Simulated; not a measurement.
## Nudged elastic band of Al27O (part 3 of 3)

Continued. System: Al27O (defect cell, 28 atoms in the cell). Method: DFT PBE, scalar-relativistic, plane waves, PAW, no spin polarisation; cutoff 420 eV, 3×3×3 k-mesh, Gaussian smearing of 0.1 eV. The structure derives from a Materials Project entry. It belongs to a series of runs on one base structure; here: climbing-image band for the jump of O by 2.03 A.

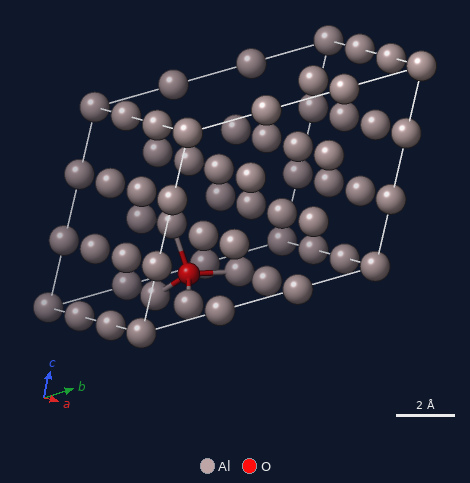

Fig. 1: The starting structure (ball-and-stick view of the cell of the calculation, seen slightly off an axis).

The last band as extended XYZ, continued
```
28
Lattice="0.0000 6.0624 -6.0624 -6.0624 0.0000 -6.0624 -6.0624 6.0624 0.0000" Properties=species:S:1:pos:R:3:forces:R:3 image=1 energy=-15080.09453
Al   -4.0493    4.0503   -8.0877    0.0815  -0.0816  -0.0592
Al   -4.1994    1.8549   -6.1376    0.1713   0.1715  -0.1804
Al   -1.8539    4.2004   -6.1378   -0.1713  -0.1712  -0.1798
Al   -4.0112   -0.0251   -4.0414   -0.0255  -0.0041  -0.0400
Al   -1.9775    1.9785   -4.0556    0.0348  -0.0342   0.0238
Al    0.0261    4.0122   -4.0415    0.0040   0.0254  -0.0400
Al   -2.0432    0.0245   -2.0105    0.0196   0.0098  -0.0594
Al   -0.0235    2.0442   -2.0105   -0.0097  -0.0196  -0.0594
Al    0.0046   -0.0035    0.0407    0.0000   0.0000   0.0166
Al   -6.0578    6.0589   -8.0701    0.0000   0.0000  -0.0302
Al   -6.0995    4.0314   -6.0422    0.0144  -0.0064  -0.0166
Al   -4.0304    6.1006   -6.0421    0.0064  -0.0144  -0.0167
Al   -6.0794    2.0432   -4.0414   -0.0039  -0.0255  -0.0401
Al   -4.0758    4.0769   -4.0557   -0.0344   0.0345   0.0239
Al   -2.0422    6.0805   -4.0415    0.0254   0.0039  -0.0400
Al   -4.0160    2.0384   -2.0398    0.0081   0.0081  -0.0163
Al   -2.0373    4.0171   -2.0398   -0.0082  -0.0081  -0.0161
Al   -2.0388    2.0399    0.0131    0.0051  -0.0051  -0.0275
Al   -8.0664    8.0675   -8.0877   -0.0816   0.0816  -0.0593
Al   -8.0853    6.0173   -6.0422   -0.0064   0.0143  -0.0167
Al   -6.0162    8.0864   -6.0421   -0.0144   0.0063  -0.0168
Al   -8.0901    4.0266   -4.0248    0.0068   0.0068  -0.0708
Al   -6.0579    6.0589   -4.0215    0.0002   0.0001  -0.0409
Al   -4.0256    8.0912   -4.0247   -0.0067  -0.0067  -0.0710
Al   -6.0298    4.0112   -2.0106    0.0098   0.0197  -0.0594
Al   -4.0102    6.0308   -2.0105   -0.0196  -0.0097  -0.0594
Al   -4.0145    4.0156    0.0131   -0.0052   0.0051  -0.0275
O    -3.0266    3.0278   -5.3259   -0.0005  -0.0005   1.1792
28
Lattice="0.0000 6.0624 -6.0624 -6.0624 0.0000 -6.0624 -6.0624 6.0624 0.0000" Properties=species:S:1:pos:R:3:forces:R:3 image=2 energy=-15079.44041
Al   -4.0764    4.0769   -8.0856    0.0220  -0.0221  -0.1241
Al   -4.2531    1.8052   -6.0976    0.0425   0.0425  -0.2382
Al   -1.8047    4.2537   -6.0979   -0.0427  -0.0427  -0.2376
Al   -4.0060   -0.0224   -4.0432   -0.0066   0.0021  -0.0289
Al   -1.9887    1.9892   -4.0753   -0.0527   0.0528  -0.1669
Al    0.0229    4.0066   -4.0433   -0.0022   0.0066  -0.0288
Al   -2.0516    0.0237   -2.0070    0.0068   0.0207  -0.0424
Al   -0.0231    2.0521   -2.0070   -0.0206  -0.0067  -0.0424
Al    0.0023   -0.0018    0.0217    0.0000   0.0000   0.0384
Al   -6.0601    6.0607   -8.0762   -0.0001  -0.0001  -0.0084
Al   -6.1064    4.0354   -6.0509    0.0010  -0.0005  -0.0093
Al   -4.0348    6.1069   -6.0508    0.0005  -0.0010  -0.0095
Al   -6.0808    2.0524   -4.0432    0.0022  -0.0066  -0.0289
Al   -4.0692    4.0697   -4.0753    0.0527  -0.0528  -0.1668
Al   -2.0518    6.0813   -4.0432    0.0066  -0.0022  -0.0288
Al   -4.0208    2.0376   -2.0491    0.0154   0.0154  -0.0659
Al   -2.0370    4.0214   -2.0492   -0.0155  -0.0155  -0.0656
Al   -2.0428    2.0433    0.0081   -0.0031   0.0031  -0.0263
Al   -8.0439    8.0444   -8.0856   -0.0221   0.0221  -0.1241
Al   -8.0855    6.0144   -6.0509   -0.0005   0.0010  -0.0094
Al   -6.0139    8.0860   -6.0508   -0.0010   0.0005  -0.0095
Al   -8.0942    4.0266   -4.0170    0.0097   0.0097  -0.0790
Al   -6.0602    6.0606   -4.0238    0.0002   0.0001  -0.0052
Al   -4.0262    8.0947   -4.0169   -0.0095  -0.0096  -0.0792
Al   -6.0347    4.0068   -2.0070    0.0207   0.0068  -0.0424
Al   -4.0063    6.0352   -2.0070   -0.0067  -0.0206  -0.0424
Al   -4.0151    4.0156    0.0080    0.0031  -0.0031  -0.0262
O    -3.0289    3.0295   -5.6863    0.0001   0.0001   1.6979
28
Lattice="0.0000 6.0624 -6.0624 -6.0624 0.0000 -6.0624 -6.0624 6.0624 0.0000" Properties=species:S:1:pos:R:3:forces:R:3 image=3 energy=-15079.06719
Al   -4.0835    4.0835   -8.0728   -0.0007   0.0007   0.0001
Al   -4.2695    1.7929   -6.0623   -0.0324  -0.0323  -0.0003
Al   -1.7929    4.2696   -6.0625    0.0324   0.0323   0.0003
Al   -4.0070   -0.0212   -4.0508   -0.0001  -0.0006  -0.0008
Al   -1.9790    1.9789   -4.0520    0.0007  -0.0007  -0.0001
Al    0.0212    4.0070   -4.0509    0.0005   0.0001  -0.0007
Al   -2.0554    0.0212   -2.0116    0.0001   0.0006   0.0008
Al   -0.0212    2.0554   -2.0115   -0.0005  -0.0001   0.0007
Al    0.0000    0.0000    0.0000    0.0000   0.0000   0.0000
Al   -6.0624    6.0625   -8.0886   -0.0001  -0.0001   0.0007
Al   -6.1092    4.0376   -6.0625   -0.0007   0.0025   0.0001
Al   -4.0376    6.1092   -6.0624   -0.0025   0.0008  -0.0001
Al   -6.0836    2.0554   -4.0508   -0.0005  -0.0002  -0.0008
Al   -4.0835    4.0835   -4.0520   -0.0007   0.0006   0.0000
Al   -2.0554    6.0836   -4.0509    0.0001   0.0005  -0.0008
Al   -4.0266    2.0359   -2.0488   -0.0018  -0.0018  -0.0003
Al   -2.0358    4.0266   -2.0489    0.0017   0.0018  -0.0001
Al   -2.0445    2.0445    0.0000    0.0002  -0.0002   0.0000
Al   -8.0414    8.0414   -8.0728    0.0007  -0.0006   0.0000
Al   -8.0873    6.0157   -6.0625    0.0025  -0.0008   0.0001
Al   -6.0157    8.0873   -6.0624    0.0007  -0.0025  -0.0001
Al   -8.0983    4.0266   -4.0136    0.0018   0.0018   0.0003
Al   -6.0625    6.0624   -4.0363    0.0001   0.0001  -0.0007
Al   -4.0267    8.0982   -4.0135   -0.0017  -0.0018   0.0001
Al   -6.0412    4.0070   -2.0116    0.0005   0.0002   0.0008
Al   -4.0070    6.0412   -2.0116   -0.0001  -0.0005   0.0008
Al   -4.0180    4.0180    0.0000   -0.0002   0.0002   0.0000
O    -3.0312    3.0312   -6.0624    0.0000   0.0000   0.0000
28
Lattice="0.0000 6.0624 -6.0624 -6.0624 0.0000 -6.0624 -6.0624 6.0624 0.0000" Properties=species:S:1:pos:R:3:forces:R:3 image=4 energy=-15079.44041
Al   -4.0737    4.0732   -8.0496    0.0527  -0.0528   0.1669
Al   -4.2577    1.8088   -6.0270    0.0427   0.0427   0.2376
Al   -1.8093    4.2572   -6.0272   -0.0425  -0.0425   0.2382
Al   -4.0108   -0.0237   -4.0554   -0.0068  -0.0207   0.0424
Al   -1.9860    1.9855   -4.0392   -0.0220   0.0221   0.1241
Al    0.0231    4.0103   -4.0555    0.0206   0.0067   0.0424
Al   -2.0564    0.0224   -2.0192    0.0066  -0.0021   0.0289
Al   -0.0229    2.0558   -2.0192    0.0022  -0.0066   0.0288
Al   -0.0023    0.0018   -0.0217    0.0000   0.0000  -0.0384
Al   -6.0646    6.0642   -8.1010   -0.0002  -0.0001   0.0052
Al   -6.1110    4.0389   -6.0741    0.0010  -0.0005   0.0095
Al   -4.0394    6.1104   -6.0740    0.0005  -0.0010   0.0094
Al   -6.0902    2.0557   -4.0554   -0.0207  -0.0068   0.0424
Al   -4.0810    4.0805   -4.0393    0.0221  -0.0221   0.1241
Al   -2.0561    6.0896   -4.0554    0.0067   0.0206   0.0424
Al   -4.0306    2.0358   -2.0454   -0.0097  -0.0097   0.0790
Al   -2.0363    4.0302   -2.0455    0.0095   0.0096   0.0792
Al   -2.0473    2.0468   -0.0080   -0.0031   0.0031   0.0262
Al   -8.0557    8.0552   -8.0496   -0.0527   0.0528   0.1668
Al   -8.0900    6.0179   -6.0741   -0.0005   0.0010   0.0095
Al   -6.0185    8.0895   -6.0740   -0.0010   0.0005   0.0093
Al   -8.1041    4.0248   -4.0133   -0.0154  -0.0154   0.0659
Al   -6.0648    6.0641   -4.0486    0.0001   0.0001   0.0084
Al   -4.0254    8.1035   -4.0132    0.0155   0.0155   0.0656
Al   -6.0441    4.0101   -2.0192   -0.0022   0.0066   0.0289
Al   -4.0106    6.0436   -2.0192   -0.0066   0.0022   0.0288
Al   -4.0197    4.0191   -0.0081    0.0031  -0.0031   0.0263
O    -3.0335    3.0330   -6.4386   -0.0001  -0.0001  -1.6979
28
Lattice="0.0000 6.0624 -6.0624 -6.0624 0.0000 -6.0624 -6.0624 6.0624 0.0000" Properties=species:S:1:pos:R:3:forces:R:3 image=5 energy=-15080.09453
Al   -4.0849    4.0840   -8.0692   -0.0348   0.0342  -0.0238
Al   -4.2086    1.8620   -5.9871    0.1713   0.1712   0.1798
Al   -1.8630    4.2075   -5.9873   -0.1713  -0.1715   0.1804
Al   -4.0193   -0.0245   -4.0519   -0.0196  -0.0098   0.0594
Al   -2.0132    2.0121   -4.0372   -0.0815   0.0816   0.0592
Al    0.0235    4.0183   -4.0519    0.0097   0.0196   0.0594
Al   -2.0513    0.0251   -2.0210    0.0255   0.0041   0.0400
Al   -0.0261    2.0502   -2.0210   -0.0040  -0.0254   0.0400
Al   -0.0046    0.0035   -0.0407    0.0000   0.0000  -0.0166
Al   -6.0669    6.0660   -8.1033   -0.0002  -0.0001   0.0409
Al   -6.1086    4.0385   -6.0827    0.0144  -0.0063   0.0168
Al   -4.0395    6.1076   -6.0827    0.0064  -0.0143   0.0167
Al   -6.0951    2.0513   -4.0519   -0.0098  -0.0197   0.0594
Al   -4.0584    4.0574   -4.0372    0.0816  -0.0816   0.0593
Al   -2.0523    6.0940   -4.0519    0.0196   0.0097   0.0594
Al   -4.0347    2.0358   -2.0376   -0.0068  -0.0068   0.0708
Al   -2.0368    4.0337   -2.0377    0.0067   0.0067   0.0710
Al   -2.0480    2.0469   -0.0131    0.0052  -0.0051   0.0275
Al   -8.0490    8.0480   -8.0692    0.0344  -0.0345  -0.0239
Al   -8.0945    6.0243   -6.0827   -0.0064   0.0144   0.0167
Al   -6.0254    8.0934   -6.0826   -0.0144   0.0064   0.0166
Al   -8.1089    4.0241   -4.0227   -0.0081  -0.0081   0.0163
Al   -6.0670    6.0659   -4.0548    0.0000   0.0000   0.0302
Al   -4.0252    8.1078   -4.0226    0.0082   0.0081   0.0161
Al   -6.0454    4.0192   -2.0210    0.0039   0.0255   0.0401
Al   -4.0203    6.0444   -2.0210   -0.0254  -0.0039   0.0400
Al   -4.0236    4.0226   -0.0131   -0.0051   0.0051   0.0275
O    -3.0358    3.0347   -6.7990    0.0005   0.0005  -1.1792
28
Lattice="0.0000 6.0624 -6.0624 -6.0624 0.0000 -6.0624 -6.0624 6.0624 0.0000" Properties=species:S:1:pos:R:3:forces:R:3 image=6 energy=-15080.31407
Al   -4.1297    4.1256   -8.1676    0.0141  -0.0052   0.0059
Al   -4.1283    1.9462   -5.9877    0.0113   0.0094  -0.0107
Al   -1.9483    4.1257   -5.9867   -0.0061  -0.0055  -0.0121
Al   -4.0310    0.0049   -4.0454    0.0002  -0.0004  -0.0006
Al   -2.0409    2.0385   -4.0282   -0.0012   0.0030   0.0028
Al   -0.0084    4.0254   -4.0451    0.0012   0.0067  -0.0020
Al   -2.0396    0.0255   -2.0141   -0.0009  -0.0062   0.0012
Al   -0.0254    2.0385   -2.0127   -0.0029   0.0029   0.0009
Al   -0.0082    0.0052   -0.0226    0.0003  -0.0013   0.0000
Al   -6.0706    6.0660   -8.0673   -0.0004   0.0021  -0.0055
Al   -6.0879    4.0332   -6.0795   -0.0025   0.0015  -0.0047
Al   -4.0313    6.0874   -6.0840   -0.0085   0.0033   0.0067
Al   -6.0700    2.0441   -4.0463   -0.0010  -0.0009   0.0015
Al   -4.0368    4.0327   -4.0279    0.0061   0.0028   0.0019
Al   -2.0484    6.0659   -4.0452    0.0050   0.0015   0.0003
Al   -4.0385    2.0371   -2.0166    0.0033  -0.0010   0.0041
Al   -2.0408    4.0347   -2.0129    0.0051   0.0043  -0.0053
Al   -2.0369    2.0375   -0.0156   -0.0041  -0.0015  -0.0020
Al   -8.0105    8.0083   -8.1678   -0.0068   0.0081   0.0068
Al   -8.1040    6.0489   -6.0791    0.0007  -0.0010  -0.0059
Al   -6.0485    8.1034   -6.0836   -0.0002  -0.0031   0.0058
Al   -8.1026    4.0351   -4.0661    0.0004  -0.0003   0.0048
Al   -6.0647    6.0716   -4.0510   -0.0088  -0.0085   0.0088
Al   -4.0315    8.1035   -4.0672   -0.0078  -0.0034  -0.0007
Al   -6.0503    4.0347   -2.0132   -0.0037   0.0007  -0.0011
Al   -4.0371    6.0486   -2.0115    0.0070  -0.0004  -0.0023
Al   -4.0391    4.0379   -0.0146    0.0034  -0.0049  -0.0026
O    -3.0377    3.0368   -7.0785   -0.0032  -0.0028   0.0039
```

Results in brief

- outcome: converged
- highest image above the start: 1.247 eV
- highest image above the end: 1.247 eV
- electrons treated: 87
- wall time: 3.9 min (CPU time 10 min)
- peak memory: 2.9 GiB

Notes

The cell holds an odd number of electrons but the run has no spin polarisation. The order of the saddle point was not checked.

Hardware used: 4 threads of AMD EPYC 9R14 (Zen 4). The host was shared with other jobs. The program was a development build.
